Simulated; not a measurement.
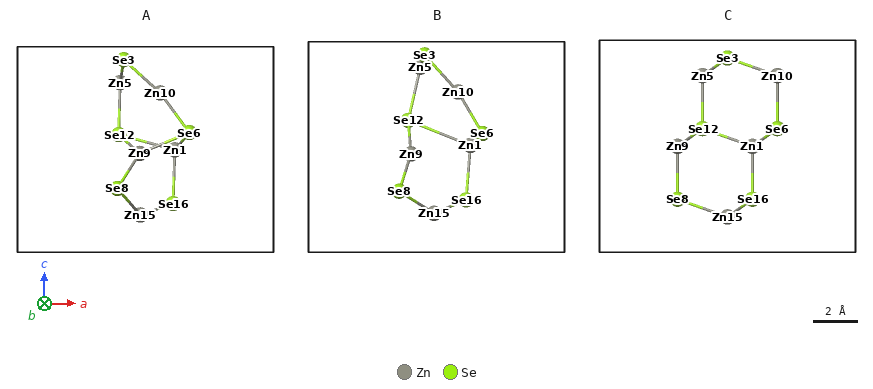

3 geometries from one relaxation of a wire of composition ZnSe, in shuffled order. A ball-and-stick model of the cell of the calculation, with the vacuum cut short (origin shifted), seen along the b axis.

Case: wire along [1 1 1], 16 atoms a period.

The calculation used an electronic-structure code, DFT PBEsol, scalar-relativistic, plane waves, PAW. Settings: plane-wave cutoff 420 eV; k-point mesh 1 × 1 × 4; occupations gaussian; smearing width 0.05 eV; collinear spin; cell relaxed at fixed a, b, alpha, beta, gamma; force threshold 0.02 eV/Å; at most 45 steps.

Question: Put them in the order of the run, from the start to the converged end.

Answer: C, B, A. They are steps 0, 9, 23, at +7.403 eV per cell of the calculation, +0.875 eV per cell of the calculation relative to the last. The largest moves relative to the layer's centre, 2.05 Å, are those of Zn atoms. By element the largest moves are Zn 2.05 Å, Se 1.83 Å. Along the periodic axis the drawn cell goes c 9.757 → 9.463 Å (−3.0 %). Among the contacts that change: Se–Zn 4.671 → 2.481 Å, Se–Zn 2.439 → 2.682 Å, Se–Zn 2.439 → 2.264 Å, Se–Zn 2.439 → 2.300 Å. New near contacts form, among them: Se–Zn (4.67 → 2.48 Å). Among the angles between lasting bonds that change: Se–Zn–Se 109.5° → 168.2°, Zn–Se–Zn 109.5° → 63.0°, Zn–Se–Zn 109.5° → 75.4°. The energy falls by 7.403 eV per cell of the calculation in 22 accepted moves (23 points after the start). The largest force component goes from 1.8 to 0.0096 eV/Å. The SCF was repeated once at an unchanged geometry on a basis and grid sized afresh for the cell, which shifted the energy by 3.2 meV per cell of the calculation at most. The program noted that the starting moments weren't kept.

Timing: the PBEsol cell relaxation behind this (16 atoms in its input) took 19 min (wall time) on 4 threads of Intel Xeon Platinum 8375C (Ice Lake), with a peak memory of 4.1 GiB. Command: `dft run input.yaml --threads 4 --pin off --max-ram 11264MiB --backend cpu --events-out ev --progress --plain --runs-dir out`. The host was shared with other jobs. The program was a development build.
